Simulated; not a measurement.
Structure data:

```
CELL_PARAMETERS angstrom
5.31726 0.00000 0.00000
0.00000 5.31726 0.00000
0.00000 0.00000 5.31726
ATOMIC_POSITIONS crystal
Si 0.50000 0.00000 0.50000
Si 0.25000 0.25000 0.25000
Si 0.50000 0.50000 0.00000
Si 0.25000 0.75000 0.75000
Si 0.00000 0.00000 0.00000
Si 0.75000 0.25000 0.75000
Si 0.00000 0.50000 0.50000
Si 0.75000 0.75000 0.25000
```

**Summarise the structure in words.**

The element is silicon. The atoms follow space group Fd-3m (No. 227); the Bravais lattice is face-centred cubic. Among the common structure types it is diamond. The cell holds eight atoms. Si is coordinated by four Si in a tetrahedral arrangement at 2.30 Å. The bonds build a three-dimensional framework.

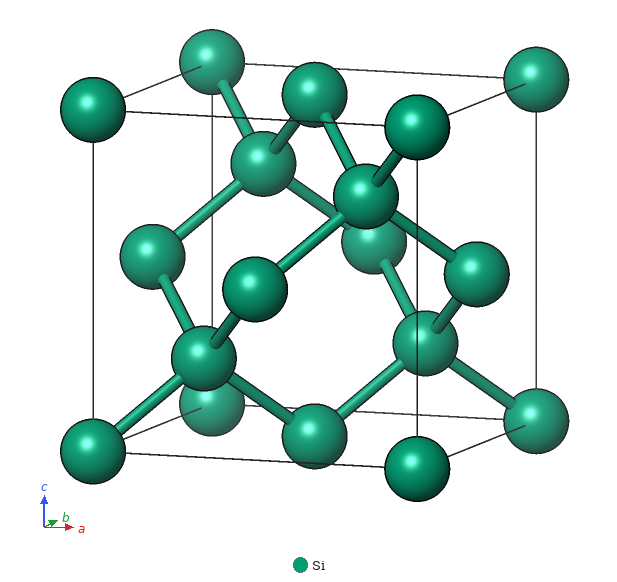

Ball-and-stick drawing of the structure, looking slightly off an axis. The conventional unit cell is outlined; an atom on or near a face, edge or corner is repeated at each equivalent position.

The model was built from a measured structure from the Crystallography Open Database. It was relaxed with DFT PBEsol, scalar-relativistic, plane waves, PAW under a constraint or pressure on the cell, so some stress remains.

At this level of theory the cell isn't at rest (compressed, at 7 GPa), so its distances can differ from those at equilibrium, the more so the softer the solid.

Cost: the PBEsol cell relaxation behind this (2 atoms in its input) took 5.4 s on one thread of Intel Xeon 6975P-C (Granite Rapids), with a peak memory of 0.36 GiB. The command was `dft run input.yaml --threads 1 --pin off --max-ram 3072MiB --backend cpu --events-out ev --progress --plain --runs-dir out`. The host was shared, so the time is rough. The program was a development build.
